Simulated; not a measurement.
# TiS2: response to strain

TiS2 is deformed so: equal xx and yy strain of +1 %. What stress and forces result, by LAPW, PAW and all-electron datasets made for the crystal?

Computed with an electronic-structure code (DFT PBEsol, scalar-relativistic, unless a step's input says otherwise).

## (1) The starting structure

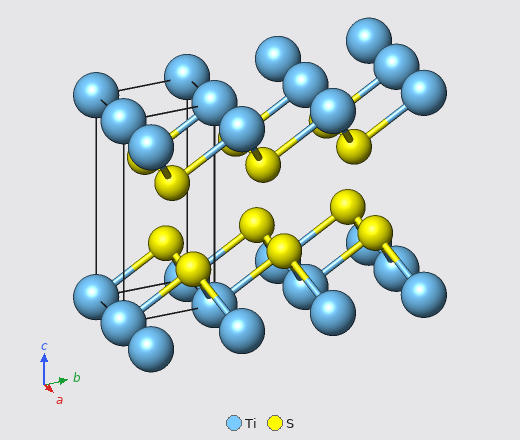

Start, viewed slightly off an axis; titanium blue, sulfur yellow. 2×3×1 cells are drawn. Atoms on the faces are drawn again on the opposite ones.

Coordinates:

```cif
data_structure
_symmetry_space_group_name_H-M 'P 1'
_symmetry_Int_Tables_number 1
_cell_length_a 3.4120
_cell_length_b 3.4120
_cell_length_c 5.6950
_cell_angle_alpha 90.000
_cell_angle_beta 90.000
_cell_angle_gamma 120.000
_cell_volume 57.42
loop_
_atom_site_label
_atom_site_type_symbol
_atom_site_fract_x
_atom_site_fract_y
_atom_site_fract_z
_atom_site_occupancy
Ti1 Ti 0.00000 0.00000 0.00000 1
S1 S 0.33333 0.66667 0.25000 1
S2 S 0.66667 0.33333 0.75000 1
```

Atoms are numbered in the order of the input: Ti1, S2, S3.

## (2) After the deformation

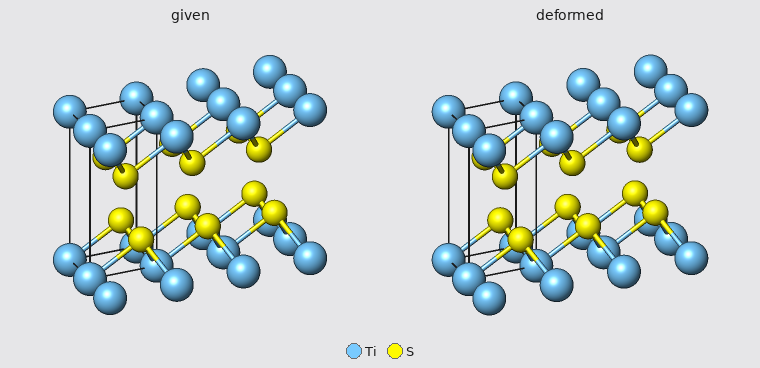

Given and deformed, at one scale.

Space group P-3m1 before, P-3m1 after.

## (3) LAPW, all electrons

The input, input.yaml:

```yaml
crystal:
  lattice:
    - [3.4461205783, 0.0, 0.0]
    - [-1.7230602892, 2.9844279653, 0.0]
    - [0.0, 0.0, 5.695]
  atoms:
    - { symbol: Ti, position: [0.0, 0.0, 0.0] }
    - { symbol: S, position: [0.3333333333, 0.6666666667, 0.25] }
    - { symbol: S, position: [0.6666666667, 0.3333333333, 0.75] }
kpoints:
  mp_grid: { grid: [14, 14, 7] }
  band_path:
    path:
      - [0.0, 0.0, 0.0]
      - [0.5, 0.0, 0.0]
      - [0.3333333333, 0.3333333333, 0.0]
      - [0.0, 0.0, 0.0]
      - [0.0, 0.0, 0.5]
      - [0.5, 0.0, 0.5]
      - [0.3333333333, 0.3333333333, 0.5]
      - [0.0, 0.0, 0.5]
      - [0.5, 0.0, 0.5]
    npoints: 5
scf:
  occupations: { method: fermi_dirac, width: 0.05 }
hamiltonian:
  xc: pbesol
  pseudopotentials: { kind: all_electron, lapw: { basis_error: 0.001 } }
output:
  forces: true
  stress: true
  eigenvalues: true
```

Started as:

```bash
$ dft run input.yaml --threads 1 --pin off --max-ram 6144MiB --backend cpu --events-out ev --progress --plain --runs-dir out
```

Standard output, shortened:

```text
LAPW: plane waves up to 8.050 Å⁻¹, error target 1.0e-3 eV per atom; small_component_spin mean_spin; S in spheres of 1.096 Å, 14 of its electrons in bands, Dirac shells []; Ti in spheres of 1.351 Å, 12 of its electrons in bands, Dirac shells []
[...]
Pseudopotentials: kind: all_electron
Pseudopotential: Ti, LAPW, valence charge 12, Koelling and Harmon's equation, gaussian nucleus
Pseudopotential: S, LAPW, valence charge 14, Koelling and Harmon's equation, gaussian nucleus
Functional definition: PBEsol
[...]
Crystal: 3 atoms, lattice volume = 58.571 Å³
Basis set: ecut = 246.8859784297131 eV, 549 PW (Γ), exchange–correlation at level 2
Bands: 24, of which v1, the nominal top of the filled ones, is band 20 counted from 1 (19 counted from 0)
Symmetry: 12 space group operations
Space group: P-3m1 (ITA 164), of the structure as read, at distance tolerance 3.9e-5 Å
k-points: 144 of 1372
[...]
SCF iter   1: F=—  HF=-44903.453969 eV  |F-HF|=—  |Δ(HF+E_count)|=         —  Δρ=4.75e-2  dr2=1.70e0  ethr=4.25e-3  ⟨swp⟩=2.0  Hψ=24936  notcnv=0
[...]
the basis was enlarged: its passes take 239.6 KiB over the memory plan, 1 of 1 planned eigensolver slots
[...]
SCF iter   9: F=-44902.609915 eV  HF=-44902.609915 eV  |F-HF|=4.22e-8  |Δ(HF+E_count)|=   1.08e-7  Δρ=3.82e-6  dr2=1.85e-8  ethr=1.05e-9  ⟨swp⟩=2.0  Hψ=9851  notcnv=0
[...]
NSCF: frozen V_eff on 41 k-points
SCF converged after 9 iterations
Free energy (F): -44902.609915 eV
[...]
E sigma→0 (E₀):  -44902.608104 eV
Entropy (-TS):   -0.003622 eV (-1.207 meV/atom)
Fermi energy:    8.151916 eV
[...]
--- Forces (eV/Å), atoms counted from 1 ---
  atom   1  Ti     0.00000000     0.00000000     0.00000000
  atom   2  S      0.00000000     0.00000000    -0.44197908
  atom   3  S     -0.00000000    -0.00000000     0.44197908
[...]
--- Stress (GPa, compression-positive) ---
       -6.025579      -0.000000       0.000000
       -0.000000      -6.025579       0.000000
        0.000000       0.000000      -3.785294
  P = ⅓ Tr σ = -5.2788 GPa (-52.788 kbar)
--- Band table (eV; the first three rows and the last of 144) ---
  k-point 0: bands = ["-196.5597", "-196.5597", "-141.6171", "-141.6171", "-141.6171", "-141.6171", "-141.6104", "-141.6104", "-49.2808", "-25.6097", "-25.5697", "-25.5697", "-5.4737", "-3.7983", "2.8960", "5.4070", "5.4070", "8.1912", "8.2050", "8.2050", "8.6116", "8.6116", "9.0488", "11.5373"]
[...]
```

Run time: 56 s. Hardware: 1 thread of Arm Neoverse V1, shared host; peak memory 0.63 GiB.

Result: pressure -5.28 GPa; no gap; largest force 0.442 eV/Å.

## (4) Frozen-core PAW

The input, input.yaml:

```yaml
crystal:
  lattice:
    - [3.4461205783, 0.0, 0.0]
    - [-1.7230602892, 2.9844279653, 0.0]
    - [0.0, 0.0, 5.695]
  atoms:
    - { symbol: Ti, position: [0.0, 0.0, 0.0] }
    - { symbol: S, position: [0.3333333333, 0.6666666667, 0.25] }
    - { symbol: S, position: [0.6666666667, 0.3333333333, 0.75] }
kpoints:
  mp_grid: { grid: [14, 14, 7] }
scf:
  occupations: { method: fermi_dirac, width: 0.05 }
hamiltonian:
  xc: pbesol
  pseudopotentials: { kind: paw }
output:
  forces: true
  stress: true
  eigenvalues: true
  efg: { contact_densities: true }
```

Started as:

```bash
$ dft run input.yaml --threads 1 --pin off --max-ram 6144MiB --backend cpu --events-out ev --progress --plain --runs-dir out
```

Standard output:

```text
Engine: dft
Pseudopotentials: kind: paw
Pseudopotential: Ti, paw, valence charge 12, recommended cutoff 420 eV (normal)
Pseudopotential: S, paw, valence charge 6, recommended cutoff 420 eV (normal)
[... 1 set-up line as earlier in the session ...]
  exchange = pbesol_x
  correlation = pbesol_c
Crystal: 3 atoms, lattice volume = 58.571 Å³
Basis set: ecut = 420 eV, 1123 PW (Γ), exchange–correlation on 48×48×80 points (8 copies of the dense FFT grid, shifted against one another)
Bands: 16, of which v1, the nominal top of the filled ones, is band 12 counted from 1 (11 counted from 0)
[... 2 set-up lines as earlier in the session ...]
k-points: 144 of 1372
Non-local potential: Ti, projectors of the file, l = 0: 3, l = 1: 2, l = 2: 3, l = 3: 1
Non-local potential: S, projectors of the file, l = 0: 2, l = 1: 2, l = 2: 2
PAW form: soft (Blöchl's): semilocal exchange-correlation on the pseudo side does not see the compensation charge
PAW frozen core: Ti, regenerated for the run's functional, and the local potential with it (the file was generated under x = pbe(κ = 0.804, μ = 0.2195149727645171), c = pbe(β = 0.06672455060314922))
PAW frozen core: S, regenerated for the run's functional, and the local potential with it (the file was generated under x = pbe(κ = 0.804, μ = 0.2195149727645171), c = pbe(β = 0.06672455060314922))
PAW one-centre angular grid: Ti, 590 points (default); XC on 64 Gauss nodes
PAW one-centre angular grid: S, 110 points (default); XC on 64 Gauss nodes
Initial density: superposition of atomic densities (neutral atoms: chi_scale 0, normalization atom), corrected by the library's trained network
Initial wavefunctions: pseudopotential atomic-orbital guess
Functional: x = pbesol(κ = 0.804, μ = 0.12345679012345678), c = pbesol(β = 0.046)
SCF iter   1: F=—  HF=-4247.690052 eV  |F-HF|=—  |Δ(HF+E_count)|=         —  Δρ=4.53e-3  dr2=1.36e-2  ethr=1.77e-3  ⟨swp⟩=5.0  Hψ=12410  notcnv=0
preconditioner: auto → Kerker (q_TF=auto, 2.351 Å⁻¹)  [metal: Δε(μ)=0.039 eV  Ē_g=6.863 eV  σ=0.050 eV  W_gap=0.19  n_scr=10 (ndim 8)  ℏωp=19.4 eV  f_vac=0.009  D(μ)=0.44/eV (n_scr^D=2)]
SCF iter   2: F=—  HF=-4247.687057 eV  |F-HF|=—  |Δ(HF+E_count)|=   3.00e-3  Δρ=2.46e-3  dr2=4.69e-3  ethr=5.68e-5  ⟨swp⟩=2.0  Hψ=3976  notcnv=0
SCF iter   3: F=—  HF=-4247.686130 eV  |F-HF|=—  |Δ(HF+E_count)|=   9.26e-4  Δρ=4.65e-4  dr2=1.71e-4  ethr=1.95e-5  ⟨swp⟩=2.0  Hψ=3503  notcnv=0
SCF iter   4: F=—  HF=-4247.686161 eV  |F-HF|=—  |Δ(HF+E_count)|=   3.08e-5  Δρ=1.48e-4  dr2=2.22e-5  ethr=7.11e-7  ⟨swp⟩=2.6  Hψ=3463  notcnv=0
SCF iter   5: F=—  HF=-4247.686172 eV  |F-HF|=—  |Δ(HF+E_count)|=   1.09e-5  Δρ=4.02e-5  dr2=3.61e-6  ethr=9.26e-8  ⟨swp⟩=2.0  Hψ=3180  notcnv=0
SCF iter   6: F=—  HF=-4247.686173 eV  |F-HF|=—  |Δ(HF+E_count)|=   4.26e-7  Δρ=1.31e-5  dr2=3.04e-7  ethr=1.50e-8  ⟨swp⟩=2.3  Hψ=3033  notcnv=0
SCF iter   7: F=-4247.686173 eV  HF=-4247.686173 eV  |F-HF|=9.77e-10  |Δ(HF+E_count)|=   1.38e-8  Δρ=3.84e-6  dr2=1.33e-8  ethr=4.17e-10  ⟨swp⟩=4.4  Hψ=7579  notcnv=0
SCF 1 converged in 7 iterations: F = -4247.686173 eV  dr2 = 1.33e-8
SCF converged after 7 iterations
Free energy (F): -4247.686173 eV
Harris-Foulkes:  -4247.686173 eV  (|F-HF|=9.77e-10)
Internal energy: -4247.682549 eV  (E = F + TS)
E sigma→0 (E₀):  -4247.684361 eV
Entropy (-TS):   -0.003623 eV (-1.208 meV/atom)
Fermi energy:    7.448822 eV
--- Per-component energies (eV) ---
  E_band       = -221.284908
  E_kinetic    = 482.448526
  E_local      = -1571.796230  (includes V_loc(G=0)·N_el)
  E_nonlocal   = 64.253681
  E_hartree    = 638.859671
  E_xc         = -288.725861
  E_vxc        = -295.948745  (∫ρ·V_xc dr)
  E_paw        = -2189.253682  (= ΣΔE_a)
  E_vpaw       = -177.959700  (= ΣTr[D̂ρ^β])
  E_aug_tail   = 0.000122  (compensation charges beyond the density's cutoff)
  E_ewald      = -1383.732060
  E_core_change = 0.263283  (= ΣΔE_core)
  E_smearing   = -0.003623  (= −TS)
  E_closure    = -0.000000  (closes the sum)
  Σ components = -4247.686173   (vs F -4247.686173, Δ=0.00e0)
--- Forces (eV/Å), atoms counted from 1 ---
  atom   1  Ti    -0.00000000    -0.00000000     0.00000000
  atom   2  S     -0.00000000    -0.00000000    -0.44192683
  atom   3  S      0.00000000     0.00000000     0.44192683
  max |Σ_I F_I| component: 4.63e-18 eV/Å
--- Stress (GPa, compression-positive) ---
       -6.027703      -0.000000       0.000000
       -0.000000      -6.027703       0.000000
        0.000000       0.000000      -3.791929
  P = ⅓ Tr σ = -5.2824 GPa (-52.824 kbar)
--- PAW observables at the nuclei: V_zz in 10²¹ V/m², potentials from the cell's mean, atoms counted from 1 ---
  atom   1  Ti V_zz =    -1.897180   η = 0.0000   by run symmetry: allowed
            electrostatic potential = -2524.467210 V   contact ρ = 56639.703668 e/Å³
  atom   2  S  V_zz =    -0.952590   η = 0.0000   by run symmetry: allowed
            electrostatic potential = -1633.350327 V   contact ρ = 19702.993549 e/Å³
  atom   3  S  V_zz =    -0.952590   η = 0.0000   by run symmetry: allowed
            electrostatic potential = -1633.350327 V   contact ρ = 19702.993549 e/Å³
--- Band table (eV; the first three rows and the last of 144) ---
  k-point 0: bands = ["-49.9838", "-26.3106", "-26.2712", "-26.2712", "-6.1784", "-4.5019", "2.1933", "4.7034", "4.7034", "7.4881", "7.5016", "7.5016", "7.9079", "7.9079", "8.3456", "10.8347"]
  k-point 1: bands = ["-49.9838", "-26.3106", "-26.2712", "-26.2712", "-6.1280", "-4.5952", "2.3891", "4.7119", "4.7119", "6.9931", "7.4660", "7.4660", "7.9049", "7.9049", "8.5709", "10.8916"]
  k-point 2: bands = ["-49.9838", "-26.3107", "-26.2712", "-26.2712", "-5.9904", "-4.8247", "2.9168", "4.7315", "4.7315", "6.0940", "7.3892", "7.3892", "7.8970", "7.8970", "8.7911", "11.0196"]
  k-point 143: bands = ["-49.9720", "-26.3605", "-26.3425", "-26.2851", "-4.3792", "-4.3233", "3.0080", "3.1473", "3.7941", "4.5253", "5.2680", "5.3908", "8.4793", "8.8705", "8.9219", "10.8006"]
```

Wall time 8.3 s (1 thread of Arm Neoverse V1, shared host); peak memory 0.43 GiB.

This run gives: pressure -5.28 GPa; no gap; largest force 0.442 eV/Å; Vzz Ti1 -1.90 (η = 0.00), S2 -0.95 (η = 0.00) (10²¹ V/m²).

## (5) All-electron PAW on datasets made for the crystal

Changes to input.yaml since step 4:

```diff
@@ -15,3 +15,3 @@
   xc: pbesol
-  pseudopotentials: { kind: paw }
+  pseudopotentials: { kind: all_electron, datasets: crystal }
 output:
```

Started as:

```bash
$ dft run input.yaml --threads 1 --pin off --max-ram 6144MiB --backend cpu --events-out ev --progress --plain --runs-dir out
```

Standard output:

```text
hamiltonian.pseudopotentials.datasets: crystal makes datasets for this crystal and solves the spheres of its atoms anew in each pass: cutoff 300.0 eV, the density's 1200.0 eV; for an error of 0.50 meV an atom under PBE, 1.5 meV for the cell; an energy difference from a run of another recipe may be off by several times the error for the cell, under r2SCAN by more, where some 0.1 meV an atom stays at smaller errors; S in spheres of 1.154 Å, 6 of its electrons in bands; Ti in spheres of 1.291 Å, 4 of its electrons in bands, 8 on its site; only band paths and densities of states list, in semicore columns, the levels of the semicore shells that are solved separately: 3s of Ti, 3p of Ti
[... 2 set-up lines as earlier in the session ...]
Pseudopotential: Ti, paw, valence charge 12, recommended cutoff 300 eV (normal), Koelling and Harmon's equation, gaussian nucleus
Pseudopotential: S, paw, valence charge 6, recommended cutoff 300 eV (normal), Koelling and Harmon's equation, gaussian nucleus
[... 3 set-up lines as earlier in the session ...]
Crystal: 3 atoms, lattice volume = 58.571 Å³
Basis set: ecut = 300 eV, 701 PW (Γ), exchange–correlation on 40×40×72 points (8 copies of the dense FFT grid, shifted against one another)
Bands: 12, of which v1, the nominal top of the filled ones, is band 8 counted from 1 (7 counted from 0)
[... 2 set-up lines as earlier in the session ...]
k-points: 144 of 1372
Non-local potential: Ti, projectors of the file, l = 0: 1, l = 1: 1, l = 2: 2
Non-local potential: S, projectors of the file, l = 0: 1, l = 1: 1, l = 2: 2
[... 1 set-up line as earlier in the session ...]
PAW one-centre angular grid: Ti, 590 points (default); XC on its mesh's 1931 points in the sphere
PAW one-centre angular grid: S, 110 points (default); XC on its mesh's 1931 points in the sphere
Initial density: superposition of atomic densities (neutral atoms: chi_scale 0, normalization atom)
[... 2 set-up lines as earlier in the session ...]
iter 1 solved again at ethr=2.27e-2 eV; its pass at ethr=1.00e-1 eV (dr2=3.63e0 eV) is discarded
SCF iter   1: F=—  HF=-44903.477215 eV  |F-HF|=—  |Δ(HF+E_count)|=         —  Δρ=7.28e-2  dr2=3.97e0  ethr=2.27e-2  ⟨swp⟩=2.0  Hψ=9658  notcnv=0
preconditioner: auto → none  [insulator: Δε(μ)=0.884 eV  Ē_g=7.808 eV  σ=0.050 eV  W_gap=1.00  n_scr=8 (ndim 8)  ℏωp=19.4 eV  f_vac=0.000  D(μ)=0.00/eV (n_scr^D=0)  ε∞_Penn≈7.2]
SCF iter   2: F=—  HF=-44904.574719 eV  |F-HF|=—  |Δ(HF+E_count)|=    1.10e0  Δρ=1.52e-1  dr2=2.60e1  ethr=2.27e-2  ⟨swp⟩=4.0  Hψ=5932  notcnv=0  recentre
SCF iter   3: F=—  HF=-44903.037486 eV  |F-HF|=—  |Δ(HF+E_count)|=    1.54e0  Δρ=5.57e-2  dr2=2.62e0  ethr=2.27e-2  ⟨swp⟩=4.1  Hψ=5271  notcnv=0  defer=3
SCF iter   4: F=—  HF=-44902.625270 eV  |F-HF|=—  |Δ(HF+E_count)|=   4.12e-1  Δρ=2.26e-2  dr2=4.39e-1  ethr=1.64e-2  ⟨swp⟩=2.0  Hψ=3461  notcnv=0
SCF iter   5: F=—  HF=-44902.695938 eV  |F-HF|=—  |Δ(HF+E_count)|=   7.07e-2  Δρ=2.71e-2  dr2=7.61e-1  ethr=2.74e-3  ⟨swp⟩=4.0  Hψ=5078  notcnv=0
SCF iter   6: F=—  HF=-44902.628945 eV  |F-HF|=—  |Δ(HF+E_count)|=   6.70e-2  Δρ=1.44e-2  dr2=2.11e-1  ethr=2.74e-3  ⟨swp⟩=2.0  Hψ=3456  notcnv=0
iter 7 solved again at ethr=5.36e-5 eV; its pass at ethr=1.32e-3 eV (dr2=8.57e-3 eV) is discarded
SCF iter   7: F=—  HF=-44902.611764 eV  |F-HF|=—  |Δ(HF+E_count)|=   1.72e-2  Δρ=3.09e-3  dr2=8.44e-3  ethr=5.36e-5  ⟨swp⟩=2.6  Hψ=8160  notcnv=0
SCF iter   8: F=—  HF=-44902.610839 eV  |F-HF|=—  |Δ(HF+E_count)|=   9.25e-4  Δρ=1.20e-3  dr2=1.41e-3  ethr=5.27e-5  ⟨swp⟩=2.1  Hψ=3447  notcnv=0  defer=4
SCF iter   9: F=—  HF=-44902.610768 eV  |F-HF|=—  |Δ(HF+E_count)|=   7.14e-5  Δρ=1.82e-4  dr2=2.39e-5  ethr=8.83e-6  ⟨swp⟩=3.1  Hψ=4293  notcnv=0  defer=5
SCF iter  10: F=—  HF=-44902.610771 eV  |F-HF|=—  |Δ(HF+E_count)|=   3.44e-6  Δρ=3.36e-5  dr2=1.40e-6  ethr=1.50e-7  ⟨swp⟩=3.8  Hψ=3988  notcnv=0  defer=1
SCF iter  11: F=—  HF=-44902.610771 eV  |F-HF|=—  |Δ(HF+E_count)|=   1.78e-9  Δρ=3.30e-5  dr2=1.11e-6  ethr=8.75e-9  ⟨swp⟩=3.0  Hψ=3279  notcnv=0
SCF iter  12: F=—  HF=-44902.610771 eV  |F-HF|=—  |Δ(HF+E_count)|=   1.23e-7  Δρ=1.06e-5  dr2=1.25e-7  ethr=6.95e-9  ⟨swp⟩=2.0  Hψ=2939  notcnv=0
SCF iter  13: F=-44902.610771 eV  HF=-44902.610771 eV  |F-HF|=9.24e-10  |Δ(HF+E_count)|=   2.02e-9  Δρ=1.56e-6  dr2=1.36e-9  ethr=7.84e-10  ⟨swp⟩=3.1  Hψ=3272  notcnv=0
SCF 1 converged in 13 iterations: F = -44902.610769 eV  dr2 = 1.36e-9
  Residual-converged pass: ⟨swp⟩=4.3  Hψ=4884  notcnv=0  max |occ|·‖R‖ = 6.5e-6 eV (tolerance 6.5e-6 eV)  dr2=2.06e-9  dr2_onsite=1.10e-9  max |Δocc| = 3.0e-9
SCF converged after 13 iterations
Free energy (F): -44902.610769 eV
Harris-Foulkes:  -44902.610769 eV  (|F-HF|=9.24e-10)
Internal energy: -44902.607146 eV  (E = F + TS)
E sigma→0 (E₀):  -44902.608958 eV
Entropy (-TS):   -0.003623 eV (-1.208 meV/atom)
Past the cutoff: the bands carry plane waves up to 1.75 times it, of which those up to 1.5 times it add -0.000149 eV an atom, each by itself; the spheres take 0.000056 eV an atom off the energy for waves past 1.75 times it
By the cutoff:   a pressure is off by up to 0.005 GPa (1.2 times the spheres' own share and the shells' term, over an atom's volume, and 0.004 GPa: a bound that held against runs at twice the plane waves)
Past the cutoffs: a stress includes 0.0019 GPa for waves and charges beyond them, in addition to the slope of what the spheres take
In the spheres:  the bands' charges fall short by 2.1e-7 e at most (sound up to 1e-3), those of shells solved beside the bands by 2.3e-6 e (sound up to 5e-4)
Fermi energy:    8.151840 eV
--- Per-component energies (eV) ---
  The terms above E_closure are by the made datasets' own strengths, without shells solved beside the bands.
--- Forces (eV/Å), atoms counted from 1 ---
  atom   1  Ti     0.00000000     0.00000000     0.00000000
  atom   2  S     -0.00000000    -0.00000000    -0.44195794
  atom   3  S      0.00000000     0.00000000     0.44195794
  max |Σ_I F_I| component: 4.63e-18 eV/Å
--- Stress (GPa, compression-positive) ---
       -6.027978      -0.000000       0.000000
       -0.000000      -6.027978       0.000000
        0.000000       0.000000      -3.786570
  P = ⅓ Tr σ = -5.2808 GPa (-52.808 kbar)
  It holds what live shells' own plane waves past their cutoff add
--- PAW observables at the nuclei: V_zz in 10²¹ V/m², potentials from the cell's mean, atoms counted from 1 ---
  atom   1  Ti V_zz =    -1.873493   η = 0.0000   by run symmetry: allowed
            electrostatic potential = -2522.978880 V   contact ρ = 56686.683515 e/Å³
  atom   2  S  V_zz =    -0.954395   η = 0.0000   by run symmetry: allowed
            electrostatic potential = -1631.876136 V   contact ρ = 19720.931487 e/Å³
  atom   3  S  V_zz =    -0.954395   η = 0.0000   by run symmetry: allowed
            electrostatic potential = -1631.876136 V   contact ρ = 19720.931487 e/Å³
--- Band table (eV; the first three rows and the last of 144) ---
  k-point 0: bands = ["-5.4737", "-3.7983", "2.8960", "5.4070", "5.4070", "8.1912", "8.2050", "8.2050", "8.6114", "8.6114", "9.0487"]
  k-point 1: bands = ["-5.4232", "-3.8916", "3.0917", "5.4155", "5.4155", "7.6965", "8.1695", "8.1695", "8.6084", "8.6084", "9.2734"]
  k-point 2: bands = ["-5.2855", "-4.1211", "3.6193", "5.4351", "5.4351", "6.7978", "8.0926", "8.0926", "8.6006", "8.6006", "9.4932"]
  k-point 143: bands = ["-3.6755", "-3.6195", "3.7116", "3.8509", "4.4976", "5.2289", "5.9700", "6.0929", "9.1829", "9.5741", "9.6255"]
```

Run time: 27 s. Hardware: 1 thread of Arm Neoverse V1, shared host; peak memory 0.81 GiB.

This run gives: pressure -5.28 GPa; no gap; largest force 0.442 eV/Å; Vzz Ti1 -1.87 (η = 0.00), S2 -0.95 (η = 0.00) (10²¹ V/m²).

## (6) Side by side

Stress (GPa, compression positive):

```
          method     xx     yy     zz    yz    xz    xy
            LAPW  -6.03  -6.03  -3.79  0.00  0.00  0.00
             PAW  -6.03  -6.03  -3.79  0.00  0.00  0.00
crystal datasets  -6.03  -6.03  -3.79  0.00  0.00  0.00
```

Forces (eV/Å):

```
atom  LAPW x  LAPW y  LAPW z  PAW x  PAW y   PAW z  crystal datasets x  crystal datasets y  crystal datasets z
 Ti1   0.000   0.000   0.000  0.000  0.000   0.000               0.000               0.000               0.000
  S2   0.000   0.000  -0.442  0.000  0.000  -0.442               0.000               0.000              -0.442
  S3   0.000   0.000   0.442  0.000  0.000   0.442               0.000               0.000               0.442
```

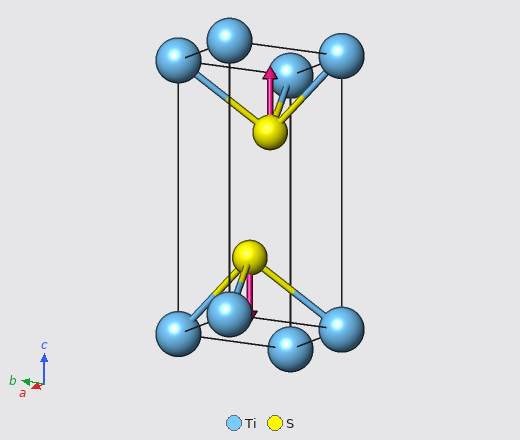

Forces of the LAPW run as arrows; the longest is 0.442 eV/Å.

| method | pressure (GPa) | largest force (eV/Å) | Vzz Ti1 (10²¹ V/m²) | Vzz S2 (10²¹ V/m²) | SCF cycles, all passes |
| --- | --- | --- | --- | --- | --- |
| LAPW | -5.28 | 0.442 | – | – | 9 |
| PAW | -5.28 | 0.442 | -1.90 | -0.95 | 7 |
| crystal datasets | -5.28 | 0.442 | -1.87 | -0.95 | 13 |

## (7) What came out

| quantity | value |
| --- | --- |
| pressure | LAPW -5.28, PAW -5.28, crystal datasets -5.28 GPa |
| largest shear or deviatoric stress (LAPW) | 1.49 GPa |

What this shows: The largest part of the stress beyond the pressure is 1.49 GPa in size, in the zz component; the atoms are carried along and not relaxed. No run of the undeformed cell stands beside it, so the pressure holds what the given cell had before the change. PAW: stress within 0.01 GPa of LAPW, forces within 1 meV/Å. Crystal datasets: stress within 0.01 GPa of LAPW, forces within 1 meV/Å.
